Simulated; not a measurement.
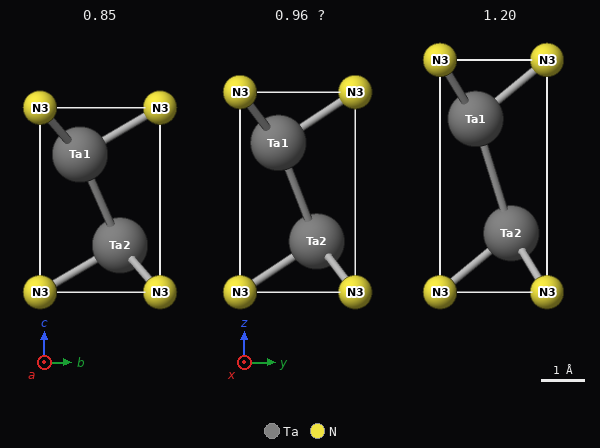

A scan of crystalline Ta$_{2}$N (P-3m1): the ratio of the cell's length along z to its lengths across, counted as 1 for the reference, is changed at fixed volume (a c/a path), with the atoms kept at their fractional coordinates. x, y and z are the Cartesian axes of the input. The picture is a ball-and-stick view of the cell of the calculation, seen along the a axis.

These are results of an electronic-structure code, DFT PBEsol, scalar-relativistic, plane waves, PAW, not measurements. Settings: plane-wave cutoff 420 eV; k-point mesh 18 × 18 × 12; occupations gaussian; smearing width 0.15 eV; no spin polarisation. Energies (free energies at the smearing named) are counted from the relaxed crystal.

```csv
axial ratio over its reference value,E − E(ref) (meV/atom)
0.85,189.0
0.92,46.4
0.96,?
1.00,0.0
1.10,50.8
1.20,184.3
```

Estimate the missing energy from the other rows, and compare with the calculation.

Answer. A straight line between the two neighbours gives 23.2 meV/atom. A cubic through the four nearest rows (0.85, 0.92, 1.00, 1.10) gives, with Lagrange weights, (−0.0853)(189.0) + (0.6111)(46.4) + (0.5133)(0.0) + (−0.0391)(50.8) = 10.2 meV/atom. The calculation gives 10.8 meV/atom, so the cubic is 0.6 meV/atom too low and the straight line 12.4 meV/atom too high, as the curve bends upwards here.

The whole profile:

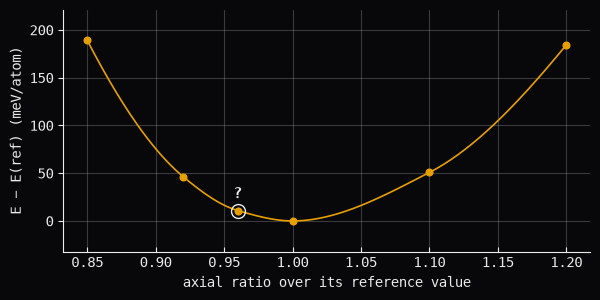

Cost: 6 of the runs behind this (PBEsol single point; inputs of 3 atoms) needed 16 to 22 s of wall time each (median 18 s), on one thread of Intel Xeon Platinum 8259CL (Skylake/Cascade Lake). Launch command: `dft run input.yaml --threads 1 --pin off --max-ram 2560MiB --backend cpu --events-out ev --progress --plain --runs-dir out`. The hosts were shared, so the times are rough. The program was a development build.
